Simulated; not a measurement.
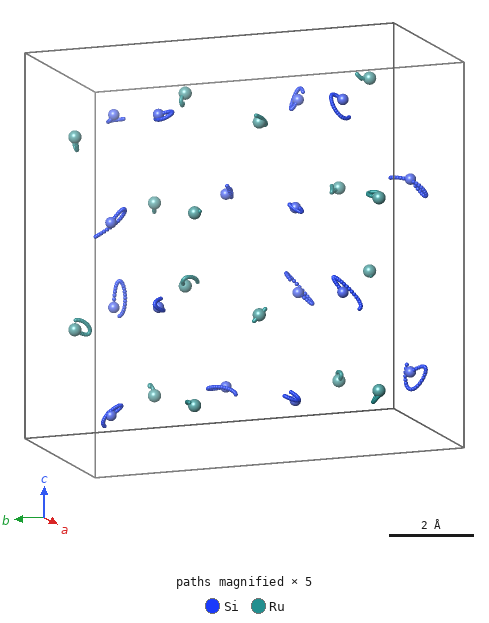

A Born-Oppenheimer molecular dynamics run of a 32-atom cell of SiRu (built on the database structure type), of which 78 fs are on record. Dots mark each atom's position at evenly spaced times, in the colour of its element; spheres stand at the starting positions. The excursions are magnified 5 times. Seen from a free direction in the simulation cell.

Theory: DFT, r2SCAN, plane waves, PAW. Set-up: plane-wave cutoff 500 eV; k-point mesh 4 × 2 × 2; Fermi-Dirac smearing 0.026 eV; constant energy (NVE); velocities drawn for 300 K; time step 3 fs.

Input file:
```yaml
crystal:
  lattice:
    - [4.7048235951, 0.0, 0.0]
    - [0.0, 9.4096471902, 0.0]
    - [0.0, 0.0, 9.4096471902]
  atoms:
    - { symbol: Si, position: [0.1624240179, 0.1687879911, 0.3312120089] }
    - { symbol: Si, position: [0.3375759821, 0.3312120089, 0.0812120089] }
    - { symbol: Si, position: [0.6624240179, 0.0812120089, 0.1687879911] }
    - { symbol: Si, position: [0.8375759821, 0.4187879911, 0.4187879911] }
    - { symbol: Ru, position: [0.8705990384, 0.3147004808, 0.1852995192] }
    - { symbol: Ru, position: [0.6294009616, 0.1852995192, 0.4352995192] }
    - { symbol: Ru, position: [0.3705990384, 0.4352995192, 0.3147004808] }
    - { symbol: Ru, position: [0.1294009616, 0.0647004808, 0.0647004808] }
    - { symbol: Si, position: [0.1624240179, 0.1687879911, 0.8312120089] }
    - { symbol: Si, position: [0.3375759821, 0.3312120089, 0.5812120089] }
    - { symbol: Si, position: [0.6624240179, 0.0812120089, 0.6687879911] }
    - { symbol: Si, position: [0.8375759821, 0.4187879911, 0.9187879911] }
    - { symbol: Ru, position: [0.8705990384, 0.3147004808, 0.6852995192] }
    - { symbol: Ru, position: [0.6294009616, 0.1852995192, 0.9352995192] }
    - { symbol: Ru, position: [0.3705990384, 0.4352995192, 0.8147004808] }
    - { symbol: Ru, position: [0.1294009616, 0.0647004808, 0.5647004808] }
    - { symbol: Si, position: [0.1624240179, 0.6687879911, 0.3312120089] }
    - { symbol: Si, position: [0.3375759821, 0.8312120089, 0.0812120089] }
    - { symbol: Si, position: [0.6624240179, 0.5812120089, 0.1687879911] }
    - { symbol: Si, position: [0.8375759821, 0.9187879911, 0.4187879911] }
    - { symbol: Ru, position: [0.8705990384, 0.8147004808, 0.1852995192] }
    - { symbol: Ru, position: [0.6294009616, 0.6852995192, 0.4352995192] }
    - { symbol: Ru, position: [0.3705990384, 0.9352995192, 0.3147004808] }
    - { symbol: Ru, position: [0.1294009616, 0.5647004808, 0.0647004808] }
    - { symbol: Si, position: [0.1624240179, 0.6687879911, 0.8312120089] }
    - { symbol: Si, position: [0.3375759821, 0.8312120089, 0.5812120089] }
    - { symbol: Si, position: [0.6624240179, 0.5812120089, 0.6687879911] }
    - { symbol: Si, position: [0.8375759821, 0.9187879911, 0.9187879911] }
    - { symbol: Ru, position: [0.8705990384, 0.8147004808, 0.6852995192] }
    - { symbol: Ru, position: [0.6294009616, 0.6852995192, 0.9352995192] }
    - { symbol: Ru, position: [0.3705990384, 0.9352995192, 0.8147004808] }
    - { symbol: Ru, position: [0.1294009616, 0.5647004808, 0.5647004808] }
kpoints:
  mp_grid: { grid: [4, 2, 2] }
hamiltonian:
  xc: r2scan
scf:
  occupations: { method: fermi_dirac, width: 0.026 }
md:
  ensemble: nve
  temperature: 300
  timestep: 3.0
  n_steps: 40
  initial_velocities: maxwell_boltzmann
  seed: 2819
```

Launched with:
```bash
dft run input.yaml --threads 4 --pin off --max-ram 5529MiB --backend cpu --events-out ev --progress --plain --runs-dir out
```

How do the atoms move?

Answer. Root-mean-square distances from the starting positions over the second half, with the common drift of all atoms taken out: Si 0.06 Å, Ru 0.05 Å. The run lasts only 78 fs, too short to tell vibration from diffusion. The mean temperature in the second half is 154 K (standard deviation 11 K). The first frame carries almost no forces, so kinetic energy first flows into potential energy: the temperature drops from 300 to 58 K within 24 fs, and without a thermostat its mean stays below the start. The potential energy in the second half lies on average 18.4 meV per atom above the first frame. The run was cut off by its time limit after 26 steps.

Cost: 7.6 min on 4 threads of Intel(R) Xeon(R) Platinum 8488C (Sapphire Rapids) (shared host), peak memory 3.4 GiB.
